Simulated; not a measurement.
Crystal: AlCu₃, the input geometry of an electronic-structure calculation (not necessarily at equilibrium).

```cif
data_structure
_symmetry_space_group_name_H-M 'Fm-3m'
_symmetry_Int_Tables_number 225
_cell_length_a 5.7760
_cell_length_b 5.7760
_cell_length_c 5.7760
_cell_angle_alpha 90.000
_cell_angle_beta 90.000
_cell_angle_gamma 90.000
_cell_volume 192.70
loop_
_atom_site_label
_atom_site_type_symbol
_atom_site_symmetry_multiplicity
_atom_site_Wyckoff_symbol
_atom_site_fract_x
_atom_site_fract_y
_atom_site_fract_z
_atom_site_occupancy
Al1 Al 4 a 0.00000 0.00000 0.00000 1
Cu1 Cu 4 b 0.50000 0.00000 0.00000 1
Cu2 Cu 8 c 0.25000 0.75000 0.75000 1
```

Q: What does its first Brillouin zone look like, and which path through it is standard?

A: It has a face-centred cubic lattice (cF; extended symbol cF2). The zone is a truncated octahedron in its combinatorial type: 14 faces (6 with 4 edges, 8 with 6 edges), 36 edges, 24 vertices. Path: Γ–X–U | K–Γ–L–W–X.

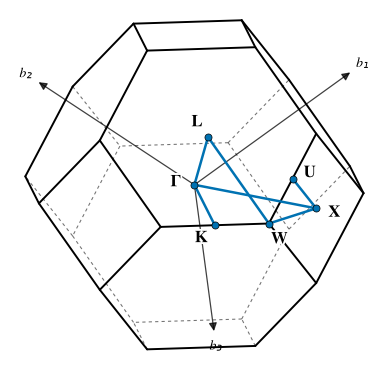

Labels and path follow the convention of Hinuma et al. (2017), as computed by seekpath; the arrows show the directions of the reciprocal primitive vectors b₁, b₂, b₃, in which coordinates are given; lengths include the factor 2π.

| point | k₁ | k₂ | k₃ | length of k (1/Å) |
| --- | --- | --- | --- | --- |
| Γ | 0 | 0 | 0 | 0.000 |
| X | 1/2 | 0 | 1/2 | 1.088 |
| L | 1/2 | 1/2 | 1/2 | 0.942 |
| W | 1/2 | 1/4 | 3/4 | 1.216 |
| K | 3/8 | 3/8 | 3/4 | 1.154 |
| U | 5/8 | 1/4 | 5/8 | 1.154 |

A run of the PBE single point behind this (4 atoms in its input) needed 8 s of wall time on one thread of Intel Xeon Platinum 8259CL (Skylake/Cascade Lake), with a peak memory of 0.45 GiB. Command: `dft run input.yaml --threads 1 --pin off --max-ram 2560MiB --backend cpu --events-out ev --progress --plain --runs-dir out`. The host was shared with other jobs. The program was a development build.
